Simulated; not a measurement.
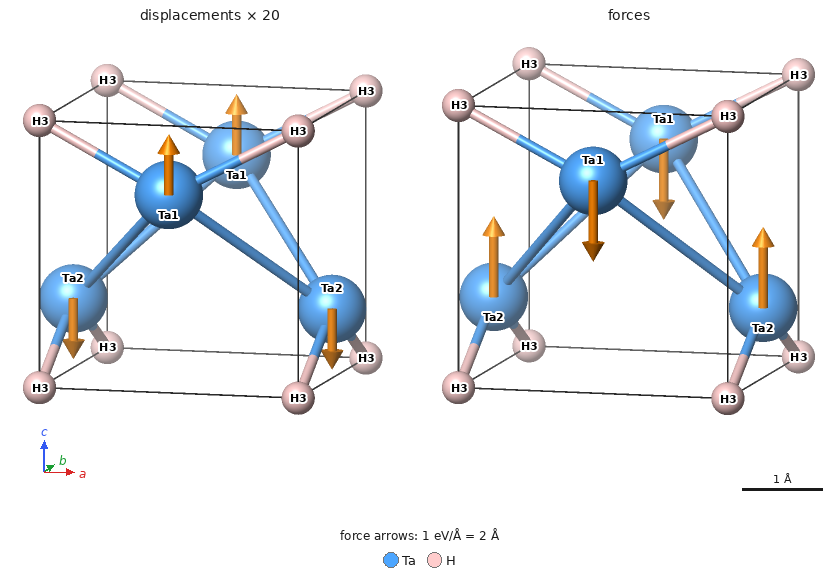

Left: a symmetric starting cell of Ta2H, with orange arrows for the displacements applied to it (without the part that the change of the cell carries along). Right: the displaced structure with the computed forces. Besides, the cell is strained by +5.6 % along c and +4.1 % across it (volume +14.6 %). The picture is a ball-and-stick view of the cell of the calculation, seen slightly off an axis.

Method: DFT r2SCAN, scalar-relativistic, plane waves, PAW. (plane-wave cutoff 500 eV; k-point mesh 12 × 12 × 12; occupations gaussian; smearing width 0.1 eV; no spin polarisation)

How do the forces relate to the distortion?

Answer. The Ta atoms are displaced by 0.04 Å relative to the cell: Ta2 0.04 Å along −c. No relaxation follows. The starting cell wasn't computed here and needn't be at equilibrium, so the pressure needn't be due to the change alone. Some distances before and after: Ta–Ta 2.898 → 3.077 Å, Ta–Ta 2.966 → 3.059 Å, H–Ta 1.903 → 1.970 Å. The space group stays P-4m2 (No. 115). The pressure is −22.1 GPa (not all of it need come from the change, since the unchanged cell can be under pressure at this level too). The principal stresses (compression positive) are −21.9 GPa along c and −22.2 GPa across it. The largest forces, 0.52 eV/Å, act on Ta1 and Ta2; on Ta1 it points along −c. The forces point straight back along the displacements (cosine −1.00).

Cost: the r2SCAN single point behind this (3 atoms in its input) took 19 s of wall time on one thread (processor not recorded). The program was a development build.
